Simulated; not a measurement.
```yaml
crystal:
  lattice:
    - [5.44236, 0.00000, 0.00000]
    - [0.00000, 0.00000, -5.44236]
    - [0.00000, 5.44236, 0.00000]
  atoms:
    - { symbol: Zn, position: [0.50000, 0.50000, 0.00000] }
    - { symbol: Zn, position: [0.00000, 0.50000, 0.50000] }
    - { symbol: Zn, position: [0.00000, 0.00000, 0.00000] }
    - { symbol: Zn, position: [0.50000, 0.00000, 0.50000] }
    - { symbol: S, position: [0.25000, 0.75000, 0.25000] }
    - { symbol: S, position: [0.75000, 0.75000, 0.75000] }
    - { symbol: S, position: [0.75000, 0.25000, 0.25000] }
    - { symbol: S, position: [0.25000, 0.25000, 0.75000] }
```

Space group F-43m; a cell that goes back to a database of computed crystals (as listed there, or changed since), not necessarily the ambient phase.

Computed with DFT PBE, scalar-relativistic, plane waves, PAW.

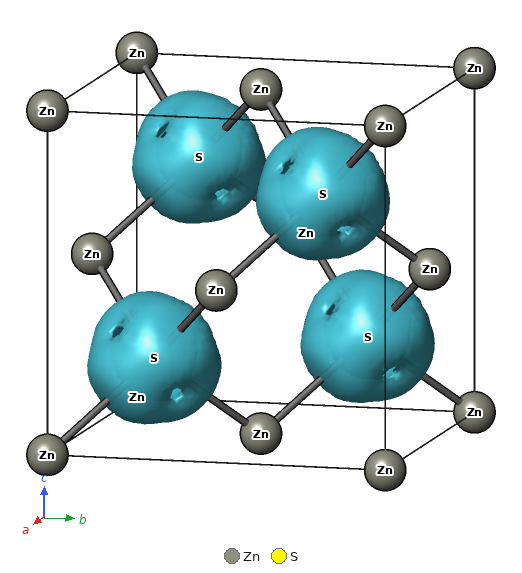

ZnS. Isosurface of the ELF at 0.8 (cyan), seen slightly off an axis. Core shells and regions of very low density are left out. Sticks mark near contacts.

In a PAW calculation such maps are meaningful between the atoms, not at the nuclei.

### Identify the bonds, lone pairs and shells in this picture.

The ELF exceeds this value in four regions wrapped around S (the valence shell of each), counted in one cell of 8 atoms. Regions shared between cells count once. Profiles from the grid: Zn–S (2.36 Å): the ELF peaks at about 0.90 in the valence shell of S, 0.8 Å from its nucleus, and is about 0.55 at the midpoint.

### Metal or insulator at this level of theory?

It is gapped, with a Kohn–Sham gap of 2.0 eV on the k-point mesh (the band edges may lie off the mesh, which would make the gap smaller).

The PBE cell relaxation behind this (2 atoms in its input) needed 1.8 s of wall time on 8 threads of Arm Neoverse V1, with a peak memory of 0.38 GiB. Command: `dft run input.yaml --threads 8 --pin off --max-ram 16384MiB --backend cpu --events-out ev --progress --plain --runs-dir out`. The host was shared with other jobs. The program was a development build.
